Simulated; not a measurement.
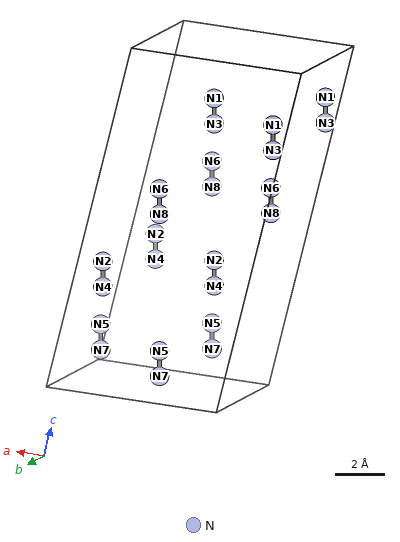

**Figure 1.** The structure as given in the input (ball-and-stick view of the cell 2 times as large as that of the calculation, set on its symmetry axes, seen at an oblique angle; atoms are numbered from 1 in the order of the input). Near neighbours in the crystal (not all of them lie inside the picture): N has 1 N at 1.10 Å.

# Two runs on N

System: N (C2/m, 8 atoms in the cell).
Method of run 1: DFT PBEsol, scalar-relativistic, plane waves, PAW, no spin polarisation.

The structure derives from a Materials Project entry. Text and figures count atoms from 1; the logs count them from 0 in places.

**Input, run 1**
```yaml
crystal:
  lattice:
    - [-4.6258169325, 0.0, 0.0]
    - [-2.3129084662, -4.0060749768, 0.0]
    - [-1.1564542331, 2.0030374884, 15.2224973438]
  atoms:
    - { symbol: "N", position: [-0.0877418773, 0.754408544, 0.8421504213] }
    - { symbol: "N", position: [0.1425504497, 0.524116217, 0.3815657673] }
    - { symbol: "N", position: [-0.0516146005, 0.7182812672, 0.7698958677] }
    - { symbol: "N", position: [0.1786777265, 0.4879889402, 0.3093112137] }
    - { symbol: "N", position: [0.5910299465, 0.7423033868, 0.1512734403] }
    - { symbol: "N", position: [0.3607376195, 0.9725957138, 0.6118580943] }
    - { symbol: "N", position: [0.6271572233, 0.70617611, 0.0790188867] }
    - { symbol: "N", position: [0.3968648963, 0.936468437, 0.5396035407] }
basis:
  ecutwfc: 520.0
kpoints:
  mp_grid: { grid: [6, 6, 2] }
hamiltonian:
  xc: pbesol
scf:
  occupations: { method: gaussian, width: 0.05 }
output:
  forces: true
  stress: true
  eigenvalues: true
```

Command:
```bash
dft run input.yaml --threads 2 --pin off --max-ram 4096MiB --backend cpu --events-out ev --progress --plain --runs-dir out
```

Hardware: 2 threads of Intel Xeon @ 2.90GHz (Ice Lake), 16 GiB of memory available, shared host.

**Output, shortened to warnings, some set-up lines, iterations and results (run 1)**
```
Warning: crystal.symmetry: narrowed to the stabiliser of the k-point mesh — unitary ops 4 → 2; excluded 2 operations that carry a point of the 6×6×2 mesh (shift [0, 0, 0]) off the mesh (the run samples exactly the mesh kpoints.mp_grid names, as under crystal.symmetry.detect: false, and its converged state has the mesh's symmetry, not the crystal's; ε∞, the Born charges and the force constants of …
Basis set: ecut = 520 eV, 7599 PW (Γ), exchange–correlation on 72×72×240 points (8 copies of the dense FFT grid, shifted against one another)
Symmetry: 2 space group operations
k-points: 40 of 72
Initial density: superposition of atomic densities (neutral atoms: chi_scale 0, normalization atom), corrected by the library's trained network
[...]
SCF iter   1: F=—  HF=-3027.837728 eV  |F-HF|=—  |Δ(HF+E_count)|=         —  Δρ=6.24e-3  dr2=9.71e-2  ethr=1.77e-3  ⟨swp⟩=5.3  Hψ=4846  notcnv=0
SCF iter   2: F=—  HF=-3027.851420 eV  |F-HF|=—  |Δ(HF+E_count)|=   1.37e-2  Δρ=2.21e-3  dr2=1.19e-2  ethr=2.43e-4  ⟨swp⟩=2.2  Hψ=2190  notcnv=0  defer=50
SCF iter   3: F=—  HF=-3027.860269 eV  |F-HF|=—  |Δ(HF+E_count)|=   8.85e-3  Δρ=7.42e-4  dr2=1.35e-3  ethr=2.98e-5  ⟨swp⟩=2.0  Hψ=1980  notcnv=0  defer=10
SCF iter   4: F=—  HF=-3027.860764 eV  |F-HF|=—  |Δ(HF+E_count)|=   4.95e-4  Δρ=8.32e-4  dr2=2.29e-3  ethr=3.37e-6  ⟨swp⟩=2.0  Hψ=1790  notcnv=0  defer=10
SCF iter   5: F=—  HF=-3027.860400 eV  |F-HF|=—  |Δ(HF+E_count)|=   3.64e-4  Δρ=7.11e-5  dr2=6.62e-6  ethr=3.37e-6  ⟨swp⟩=2.0  Hψ=1777  notcnv=0  defer=10
SCF iter   6: F=—  HF=-3027.860347 eV  |F-HF|=—  |Δ(HF+E_count)|=   5.21e-5  Δρ=2.04e-5  dr2=5.57e-7  ethr=1.65e-8  ⟨swp⟩=2.0  Hψ=1868  notcnv=0  defer=10
SCF iter   7: F=—  HF=-3027.860348 eV  |F-HF|=—  |Δ(HF+E_count)|=   5.37e-7  Δρ=1.57e-5  dr2=8.08e-7  ethr=2.50e-10  ⟨swp⟩=7.2  Hψ=4942  notcnv=0
SCF iter   8: F=-3027.860348 eV  HF=-3027.860348 eV  |F-HF|=3.47e-9  |Δ(HF+E_count)|=   1.32e-7  Δρ=1.88e-6  dr2=7.53e-9  ethr=2.50e-10  ⟨swp⟩=3.0  Hψ=4312  notcnv=0
SCF 1 converged in 8 iterations: F = -3027.860348 eV  dr2 = 7.53e-9
SCF converged after 8 iterations
Free energy (F): -3027.860348 eV
Harris-Foulkes:  -3027.860348 eV  (|F-HF|=3.47e-9)
Internal energy: -3027.860348 eV  (E = F + TS)
E sigma→0 (E₀):  -3027.860348 eV
Fermi energy:    -3.341079 eV
--- Per-component energies (eV) ---
  E_band       = -486.215966
  E_kinetic    = 999.465193
  E_local      = -3624.542956  (includes V_loc(G=0)·N_el)
  E_nonlocal   = 386.206863
  E_hartree    = 1241.858513
  E_xc         = -452.965412
  E_vxc        = -575.819115  (∫ρ·V_xc dr)
  E_paw        = -980.933229  (= ΣΔE_a)
  E_vpaw       = -155.242748  (= ΣTr[D̂ρ^β])
  E_aug_tail   = 0.000079  (compensation charges beyond the density's cutoff)
  E_ewald      = -597.174190
  E_core_change = 0.224791  (= ΣΔE_core)
  E_smearing   = -0.000000  (= −TS)
  E_closure    = -0.000000  (closes the sum)
  Σ components = -3027.860348   (vs F -3027.860348, Δ=0.00e0)
--- Forces (eV/Å), atoms counted from 1 ---
  atom   1  N     -0.00588652    -0.00339846     0.01248685
  atom   2  N     -0.00000030    -0.00000003     0.00261097
  atom   3  N      0.00270941     0.00156414    -0.01269835
  atom   4  N      0.00000086     0.00000036    -0.00274726
  atom   5  N     -0.00270941    -0.00156414     0.01269835
  atom   6  N     -0.00000086    -0.00000036     0.00274726
  atom   7  N      0.00588652     0.00339846    -0.01248685
  atom   8  N      0.00000030     0.00000003    -0.00261097
  max |Σ_I F_I| component: 8.67e-19 eV/Å
--- Stress (GPa, compression-positive) ---
        0.022291       0.001212       0.003133
        0.001212       0.020891       0.001789
        0.003133       0.001789       0.020061
  P = ⅓ Tr σ = 0.0211 GPa (0.211 kbar)
```

The input of run 2 differs as follows (lines with − go, lines with + come):
```diff
+  convergence: { dr2_threshold: 1.0e-20 }
+  max_iter: 60
```

Predict how the results change.

Both reach the same energy, so the change doesn't alter the result. The SCF takes 18 iterations against 8. On the same kind of shared host run 2 took about 1.4 times as long.

**Output, shortened to warnings, some set-up lines, iterations and results (run 2)**
```
Warning: crystal.symmetry: narrowed to the stabiliser of the k-point mesh — unitary ops 4 → 2; excluded 2 operations that carry a point of the 6×6×2 mesh (shift [0, 0, 0]) off the mesh (the run samples exactly the mesh kpoints.mp_grid names, as under crystal.symmetry.detect: false, and its converged state has the mesh's symmetry, not the crystal's; ε∞, the Born charges and the force constants of …
Basis set: ecut = 520 eV, 7599 PW (Γ), exchange–correlation on 72×72×240 points (8 copies of the dense FFT grid, shifted against one another)
Symmetry: 2 space group operations
k-points: 40 of 72
Initial density: superposition of atomic densities (neutral atoms: chi_scale 0, normalization atom), corrected by the library's trained network
[...]
SCF iter   1: F=—  HF=-3027.837728 eV  |F-HF|=—  |Δ(HF+E_count)|=         —  Δρ=6.24e-3  dr2=9.71e-2  ethr=1.77e-3  ⟨swp⟩=5.3  Hψ=4846  notcnv=0
SCF iter   2: F=—  HF=-3027.851420 eV  |F-HF|=—  |Δ(HF+E_count)|=   1.37e-2  Δρ=2.21e-3  dr2=1.19e-2  ethr=2.43e-4  ⟨swp⟩=2.2  Hψ=2190  notcnv=0  defer=50
SCF iter   3: F=—  HF=-3027.860269 eV  |F-HF|=—  |Δ(HF+E_count)|=   8.85e-3  Δρ=7.42e-4  dr2=1.35e-3  ethr=2.98e-5  ⟨swp⟩=2.0  Hψ=1980  notcnv=0  defer=10
SCF iter   4: F=—  HF=-3027.860764 eV  |F-HF|=—  |Δ(HF+E_count)|=   4.95e-4  Δρ=8.32e-4  dr2=2.29e-3  ethr=3.37e-6  ⟨swp⟩=2.0  Hψ=1790  notcnv=0  defer=10
SCF iter   5: F=—  HF=-3027.860400 eV  |F-HF|=—  |Δ(HF+E_count)|=   3.64e-4  Δρ=7.11e-5  dr2=6.62e-6  ethr=3.37e-6  ⟨swp⟩=2.0  Hψ=1777  notcnv=0  defer=10
[... 9 lines ...]
SCF iter  15: F=—  HF=-3027.860348 eV  |F-HF|=—  |Δ(HF+E_count)|=    0.00e0  Δρ=4.29e-11  dr2=6.18e-18  ethr=9.19e-19 (applied; sched 1.00e-12)  ⟨swp⟩=1.0  Hψ=1070  notcnv=0  …
SCF iter  16: F=—  HF=-3027.860348 eV  |F-HF|=—  |Δ(HF+E_count)|=  9.09e-13  Δρ=2.20e-11  dr2=1.53e-18  ethr=9.19e-19 (applied; sched 1.00e-12)  ⟨swp⟩=1.0  Hψ=1070  notcnv=0  …
SCF iter  17: F=—  HF=-3027.860348 eV  |F-HF|=—  |Δ(HF+E_count)|=  9.09e-13  Δρ=4.04e-12  dr2=4.63e-20  ethr=9.19e-19 (applied; sched 1.00e-12)  ⟨swp⟩=1.0  Hψ=1070  notcnv=0  …
SCF iter  18: F=-3027.860348 eV  HF=-3027.860348 eV  |F-HF|=9.09e-13  |Δ(HF+E_count)|=  9.09e-13  Δρ=1.79e-12  dr2=5.24e-21  ethr=1.00e-12  ⟨swp⟩=1.6  Hψ=1345  notcnv=0
SCF 1 converged in 18 iterations: F = -3027.860348 eV  dr2 = 5.24e-21
SCF converged after 18 iterations
Free energy (F): -3027.860348 eV
Harris-Foulkes:  -3027.860348 eV  (|F-HF|=9.09e-13)
Internal energy: -3027.860348 eV  (E = F + TS)
E sigma→0 (E₀):  -3027.860348 eV
Fermi energy:    -3.341074 eV
--- Per-component energies (eV) ---
  E_band       = -486.215747
  E_kinetic    = 999.465097
  E_local      = -3624.542732  (includes V_loc(G=0)·N_el)
  E_nonlocal   = 386.206804
  E_hartree    = 1241.858400
  E_xc         = -452.965387
  E_vxc        = -575.819082  (∫ρ·V_xc dr)
  E_paw        = -980.933210  (= ΣΔE_a)
  E_vpaw       = -155.242714  (= ΣTr[D̂ρ^β])
  E_aug_tail   = 0.000079  (compensation charges beyond the density's cutoff)
  E_ewald      = -597.174190
  E_core_change = 0.224791  (= ΣΔE_core)
  E_smearing   = -0.000000  (= −TS)
  E_closure    = -0.000000  (closes the sum)
  Σ components = -3027.860348   (vs F -3027.860348, Δ=0.00e0)
--- Forces (eV/Å), atoms counted from 1 ---
  atom   1  N     -0.00588624    -0.00339825     0.01247202
  atom   2  N     -0.00000040    -0.00000004     0.00258729
  atom   3  N      0.00270916     0.00156392    -0.01271804
  atom   4  N      0.00000093     0.00000036    -0.00276849
  atom   5  N     -0.00270916    -0.00156392     0.01271804
  atom   6  N     -0.00000093    -0.00000036     0.00276849
  atom   7  N      0.00588624     0.00339825    -0.01247202
  atom   8  N      0.00000040     0.00000004    -0.00258729
  max |Σ_I F_I| component: 1.98e-19 eV/Å
--- Stress (GPa, compression-positive) ---
        0.022297       0.001212       0.003133
        0.001212       0.020898       0.001789
        0.003133       0.001789       0.020066
  P = ⅓ Tr σ = 0.0211 GPa (0.211 kbar)
```

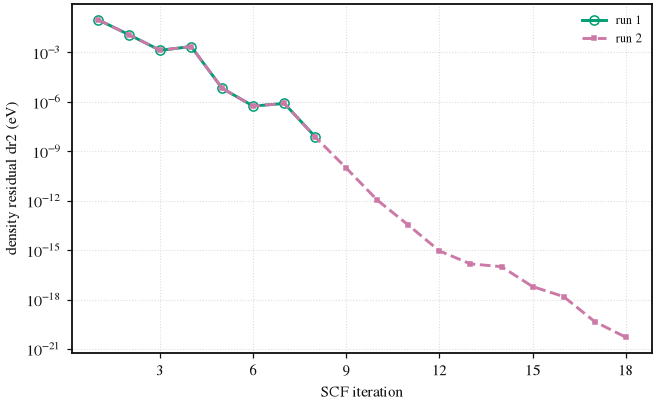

**Figure 2.** Convergence of the two runs: density residual dr2 against the SCF iteration. Run 1 takes 8 iterations in all, and run 2 takes 18.

**The two runs side by side**

```tsv
quantity	run 1	run 2
outcome	converged	converged
free energy per atom (eV)	−378.4825	−378.4825
gap on the mesh (eV)	7.49	7.49
pressure (GPa)	0.02	0.02
largest force (eV/Å)	0.014	0.014
SCF iterations	8	18
irreducible k-points	40	40
plane waves at Γ	7599	7599
wall time (shared host)	9 s	13 s
```

For both runs: Warnings: the k-point mesh lowers the symmetry that the run can use. For run 2: A setting was made wrong on purpose: an extremely tight threshold (`scf.convergence.dr2_threshold`). The threshold was met all the same, at the cost of more iterations.
